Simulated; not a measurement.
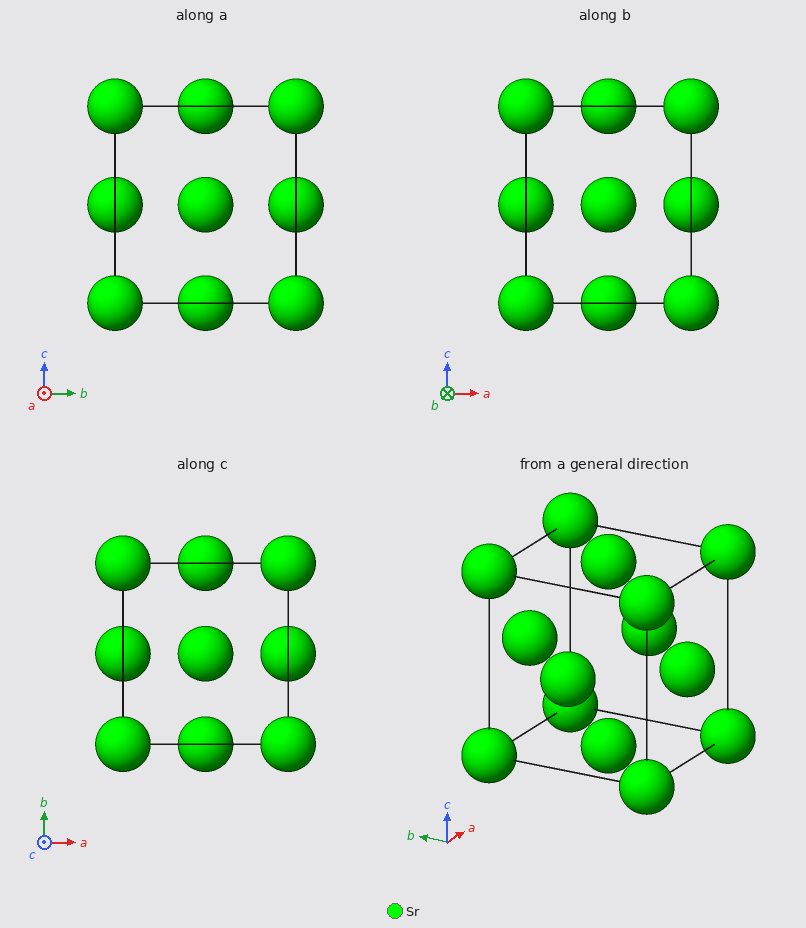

The figure gives a spheres-only picture of the atoms, viewed along the a axis, along the b axis, along the c axis and from a general direction. The conventional unit cell is outlined; an atom on or near a face, edge or corner is repeated at each equivalent position.

The lattice constants are a = 5.552 Å, b = 6.085 Å, c = 6.617 Å, α = 90.00°, β = 90.00°, γ = 90.00°.

**Determine the atoms per cell.**

4 (strontium), counting shared atoms by their share.

**State the lattice type.**

Face-centred orthorhombic.

**Which of the 230 space groups is it?**

Fmmm (No. 69), with Sr on 4a.

Starting structure: a structure as deposited in the Crystallography Open Database. The cell was then strained or its atoms displaced on purpose. A calculation with the program used it as input.

The PBE single point behind this took 9.1 s of wall time on one thread of virtual AMD Turin (Zen 5), with a peak memory of 0.52 GiB. The host was shared, and the program was a development build.
